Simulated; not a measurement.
System: SiO₂, space group P3_121 (No. 152).

Structure:
```yaml
crystal:
  lattice:
    - [5.02014, 0.00000, 0.00000]
    - [-2.51007, 4.34757, 0.00000]
    - [0.00000, 0.00000, 5.50896]
  atoms:
    - { symbol: Si, position: [0.47651, 0.00000, 0.33333] }
    - { symbol: Si, position: [0.00000, 0.47651, 0.66667] }
    - { symbol: Si, position: [0.52349, 0.52349, 0.00000] }
    - { symbol: O, position: [0.41446, 0.25578, 0.20544] }
    - { symbol: O, position: [0.74422, 0.15869, 0.53877] }
    - { symbol: O, position: [0.84131, 0.58554, 0.87211] }
    - { symbol: O, position: [0.25578, 0.41446, 0.79456] }
    - { symbol: O, position: [0.15869, 0.74422, 0.46123] }
    - { symbol: O, position: [0.58554, 0.84131, 0.12789] }
```

How it was computed, with an electronic-structure code: one atom of a crystal moved along a line, all else fixed, by plane-wave density functional theory with PAW datasets, free energies less that of the undisturbed cell, pressure positive in compression; scalar-relativistic. Level: PBE, no spin polarisation.

```tsv
setting	value
wave cutoff	420 eV
k mesh	6×6×4
occupations	Gaussian
smearing width	0.05 eV
k shift	(0, 0, 0) (mesh steps)
start	relaxed
moved atom	1
direction	(-0.5866, 0.6841, -0.4335) (Cartesian unit vector)
```

Describe the result: the energy change, force along the direction (sum over moved atoms) and pressure against displacement. The displacement takes the values −0.200, −0.150, −0.100, −0.050, 0.000, 0.050, 0.100, 0.150, 0.175, 0.200 Å.

The energy rises on both sides of the starting structure, which is therefore a minimum along this path. The energy change is 0.65 eV/cell at displacement −0.200 Å and 1.20 eV/cell at 0.200 Å; the lowest computed point is at displacement 0.000 Å (0.00 eV/cell), in a single well. The force along the direction (sum over moved atoms) falls from 5.5 eV/Å at displacement −0.200 Å to −14.1 eV/Å at 0.200 Å, and changes sign near 0.000 Å. The pressure goes from 1.632 GPa at displacement −0.200 Å to 3.050 GPa at 0.200 Å, not monotonically, with a low of 0.033 GPa at 0.000 Å. The harmonic force constant k (E = k x²/2 near the start) is 43.4 eV/Å².

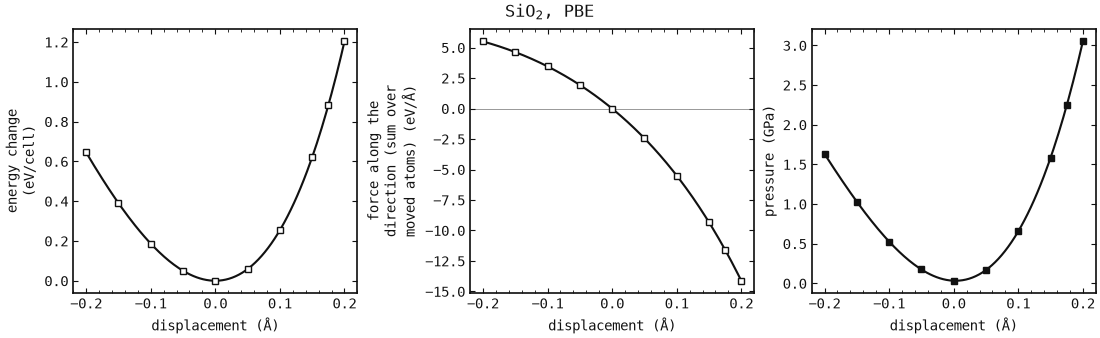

Cost: 10 of the runs behind this (PBE single point; inputs of 9 atoms) took 5.6 to 8.8 s of wall time each (median 6.6 s), on 2 threads of Intel Xeon 6975P-C (Granite Rapids) or Intel Xeon at 2.5 GHz (Skylake/Cascade Lake). Launch command: `dft run input.yaml --threads 2 --pin off --max-ram 5120MiB --backend cpu --events-out ev --progress --plain --runs-dir out`. The hosts were shared with other jobs. The program was a development build.
